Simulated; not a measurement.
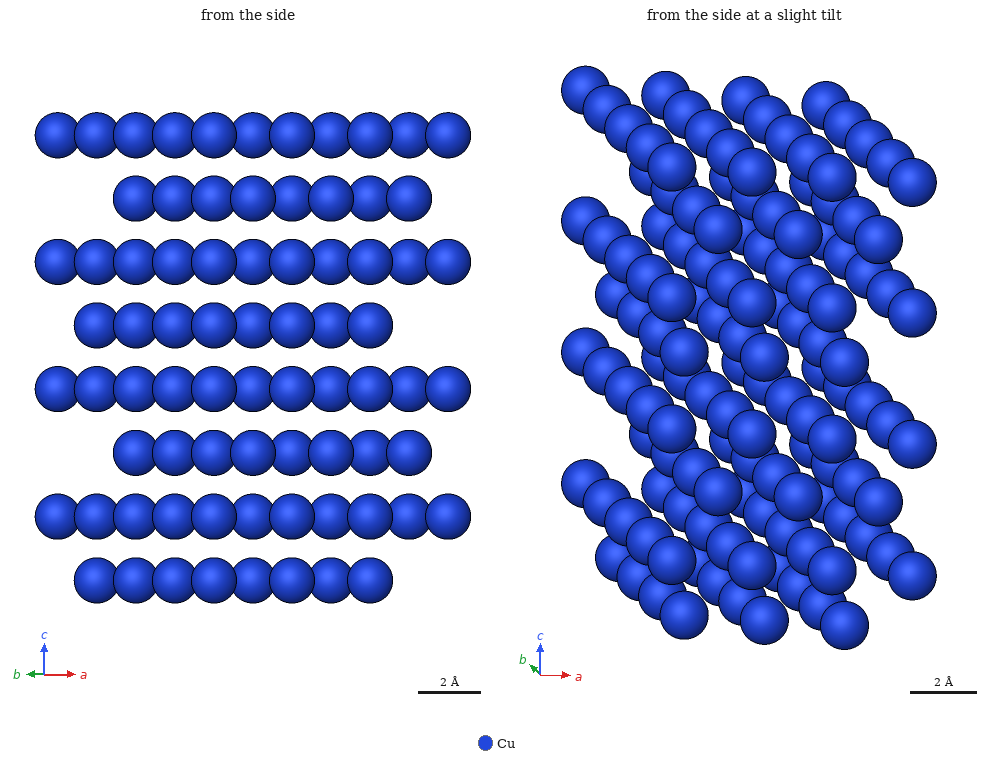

A spheres-only picture of a periodic slab, seen from the side and from the side at a slight tilt. The surface normal points up in side views; the vacuum is left out. 3×4 cells are drawn in the plane, with atoms at the edges repeated.

The cell holds 8 Cu. The slab was cut from bulk Cu (P6_3/mmc).

Q: Estimate the thickness.

A: About 14 Å from the lowest to the highest atom.

Q: Go down through the slab and list the planes.

A: Eight planes: Cu / Cu / Cu / Cu / Cu / Cu / Cu / Cu.

Q: What facet is shown?

A: (0 0 1).

Calculation details: unnamed code, DFT PBEsol, scalar-relativistic, plane waves, PAW; a basis cut at 420 eV, a 12×12×1 mesh of k-points, Gaussian smearing of 0.1 eV, no spin polarisation.

Q: State the work functions.

A: 4.92 eV on both faces.

The structure comes from a structure based on an entry of the Materials Project, from which, or from its relaxed cell, a slab was cut. The atoms were relaxed in a fixed cell with the program, DFT PBEsol, scalar-relativistic, plane waves, PAW, but for four held in place.

Timing: a run of the PBEsol relaxation behind this (8 atoms in its input) took 53 s of wall time on 2 threads of Intel Xeon Platinum 8259CL (Skylake/Cascade Lake), with a peak memory of 0.68 GiB. The host was shared with other jobs. The program was a development build.
